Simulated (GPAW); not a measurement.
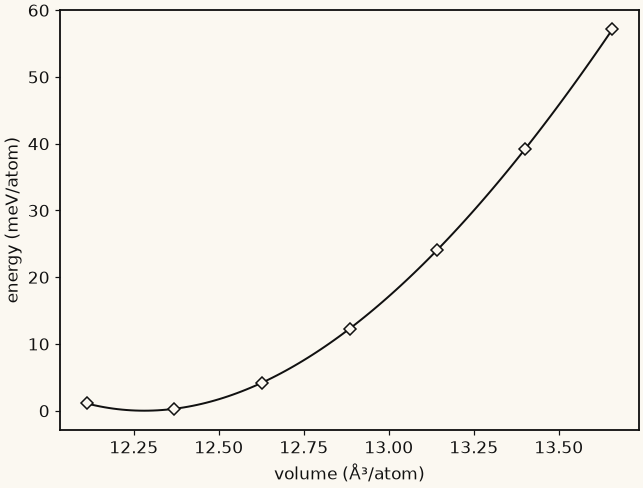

The picture above shows the energy against volume for Cu₂O, space group Pn-3m (No. 224).

Structure:
```xyz
6
Lattice="4.2600 0.0000 0.0000 0.0000 4.2600 0.0000 0.0000 0.0000 4.2600" Properties=species:S:1:pos:R:3 pbc="T T T"
Cu    3.1950    1.0650    3.1950
Cu    3.1950    3.1950    1.0650
Cu    1.0650    3.1950    3.1950
Cu    1.0650    1.0650    1.0650
O     2.1300    2.1300    2.1300
O     0.0000    0.0000    0.0000
```

Calculation (GPAW 26.7.0): PAW DFT in plane waves, on a grid or in atomic orbitals, no spin polarisation; energies at scaled volumes of the given cell, shape and fractions fixed, counted from the fit's minimum, third-order Birch-Murnaghan fit. Level: LDA.

- k mesh: 5×5×5
- occupations: Fermi–Dirac
- smearing width: 0.05 eV
- potentials: GPAW PAW data sets (gpaw data 1.2.1)
- wave cutoff: 800 eV
- program settings: basis pw

This calculation gives: equilibrium volume 12.28 Å³/atom and bulk modulus 145 GPa.

Now the level changes from LDA to mBEEF. How do these quantities change?

The equilibrium volume rises from 12.28 to 13.33 Å³/atom (+8.6 %) and the bulk modulus falls from 145 to 106 GPa (−27 %).

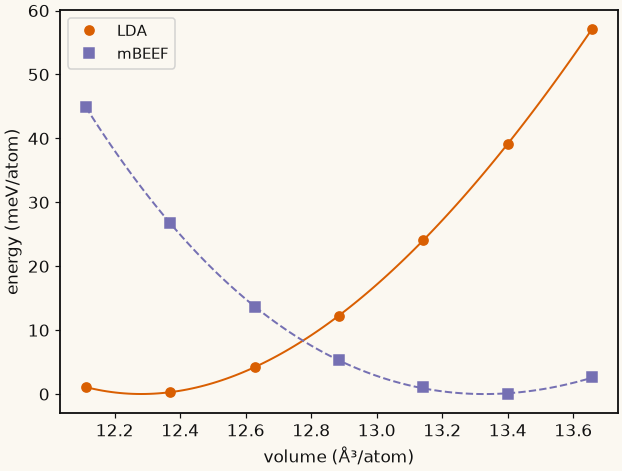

The two results together.

For mBEEF, limits of the calculation: the fit and the printed pressures may not fully agree, or the minimum may lie near the end of the range.

V0 and the bulk modulus come from third-order Birch–Murnaghan fits.

Wall-clock times with 6 atoms in the input: LDA equation of state, 2.5 min on one thread of Intel Xeon 6975P-C (Granite Rapids); mBEEF equation of state, 12 min on one thread of Intel Xeon Platinum 8488C (Sapphire Rapids). The times give a sense of scale, and aren't a controlled comparison. The hosts were shared with other jobs.
